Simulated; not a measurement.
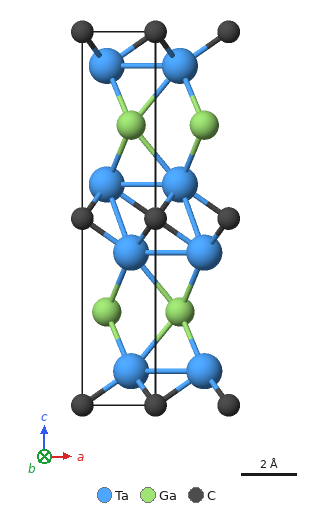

Starting structure of crystalline Ta₂GaC (set up in P6_3/mmc). The picture is a ball-and-stick view of the cell of the calculation, repeated 2 × 1 × 1 with one cell outlined, seen along the b axis.

These are results of an electronic-structure code, DFT PBE, scalar-relativistic, plane waves, PAW, not measurements.

The input:
```yaml
crystal:
  lattice:
    - [3.1050022481, 0.0, 0.0]
    - [-1.552501124, 2.6890108257, 0.0]
    - [0.0, 0.0, 13.7256612979]
  atoms:
    - { symbol: Ta, position: [0.3333333333, 0.6666666667, 0.5912450176] }
    - { symbol: Ta, position: [0.6666666667, 0.3333333333, 0.4087549824] }
    - { symbol: Ta, position: [0.6666666667, 0.3333333333, 0.0912450176] }
    - { symbol: Ta, position: [0.3333333333, 0.6666666667, 0.9087549824] }
    - { symbol: Ga, position: [0.3333333333, 0.6666666667, 0.25] }
    - { symbol: Ga, position: [0.6666666667, 0.3333333333, 0.75] }
    - { symbol: C, position: [0.0, 0.0, 0.0] }
    - { symbol: C, position: [0.0, 0.0, 0.5] }
basis:
  ecutwfc: 420
kpoints:
  mp_grid: { grid: [15, 15, 4] }
hamiltonian:
  xc: pbe
scf:
  occupations: { method: gaussian, width: 0.1 }
output:
  forces: true
  stress: true
  eigenvalues: true
relax:
  adjacent_minimum: "off"
  f_tol: 0.01
  max_steps: 80
  cell: { stress_tol: 0.05 }
```

Launched with:
```bash
dft run input.yaml --threads 1 --pin off --max-ram 2048MiB --backend cpu --events-out ev --progress --plain --runs-dir out
```

> Predict the outcome.

The largest moves relative to the cell, 0.013 Å, are those of Ta1, Ta2, Ta3 and Ta4. Ta1 goes along −c. Ga and C stay in place. The volume changes by +0.5 %, with a = b 3.105 → 3.124 Å (+0.6 %), c 13.726 → 13.630 Å (−0.7 %). Some distances before and after: Ta1–Ta2 3.080 → 3.051 Å, Ta1–Ta1 3.105 → 3.124 Å, Ta1–Ga6 2.822 → 2.827 Å. The space group stays P6_3/mmc (No. 194). Over 3 accepted moves (5 points after the start) the energy falls by 1.8 meV per atom. Largest force component: 0.26 eV/Å at the start, under 0.0001 eV/Å at the end. The pressure goes from 0.31 to 0.00 GPa. The line search rejected the trial step at point 1 of the run. At 1 point the geometry stayed and the basis and grid were re-selected for the new cell (energy shift of 0.1 meV per atom at most each time). Cost: 82 s on 1 thread of Intel(R) Xeon(R) 6975P-C (Granite Rapids), with other jobs on the host, peak memory 0.7 GiB.
